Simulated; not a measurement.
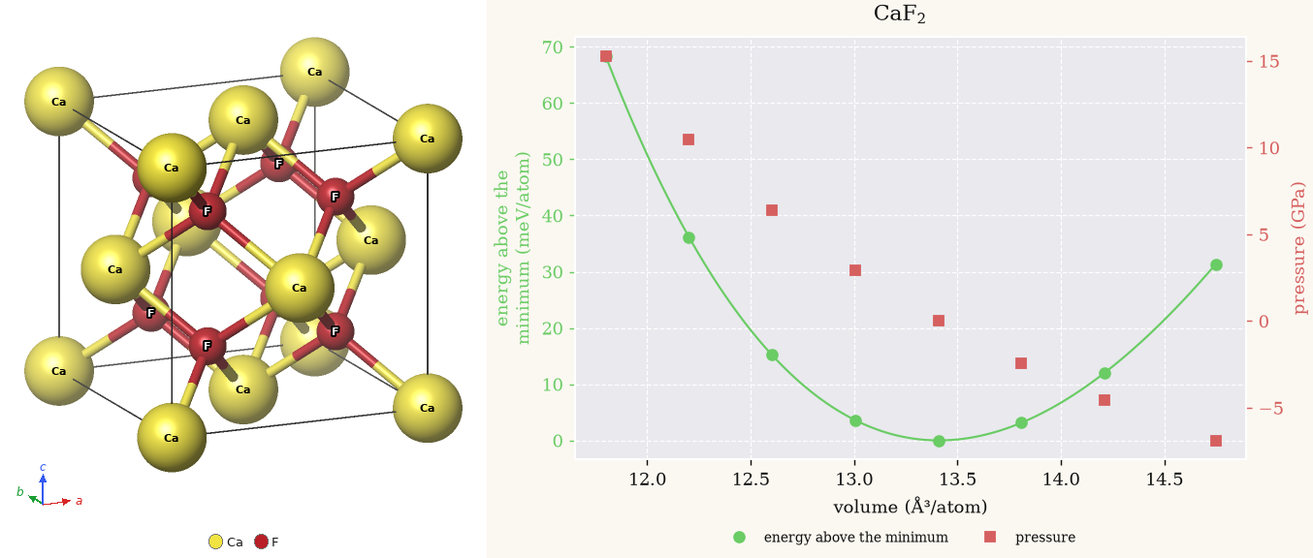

The figure shows the energy above the minimum and pressure against volume for CaF₂, space group Fm-3m (No. 225). The conventional cell is drawn beside the plot.

Cell as given: a = 3.846 Å, b = 3.846 Å, c = 3.846 Å, α = 60.00°, β = 60.00°, γ = 60.00°; 3 atoms.

Method: third-order Birch-Murnaghan fit to density functional energies at scaled volumes of the given relaxed cell, shape and atoms relaxed at each volume (as far as symmetry leaves them free); energies count from the fitted minimum; plane waves with PAW datasets, Γ-centred k mesh. Level: r2SCAN, no spin polarisation.

- wave cutoff: 500 eV
- k mesh: 8×8×8
- occupations: Gaussian
- smearing width: 0.02 eV

**What equilibrium volume and bulk modulus follow from the curve?**

A third-order Birch–Murnaghan fit gives V0 = 13.41 Å³/atom, B0 = 89.5 GPa and B′ = 4.5.

**Read off the course of the pressure.**

It falls from 15.29 GPa at volume 11.799 Å³/atom to −6.88 GPa at 14.748 Å³/atom, and changes sign near 13.41 Å³/atom.

Time and hardware: 8 of the runs behind this (inputs of 3 atoms) took 1.6 to 7.5 s of wall time each (median 1.8 s), on one thread of Intel Xeon 6975P-C (Granite Rapids) or Intel Xeon Platinum 8488C (Sapphire Rapids). The hosts were shared, so the times are rough. The program was a development build.
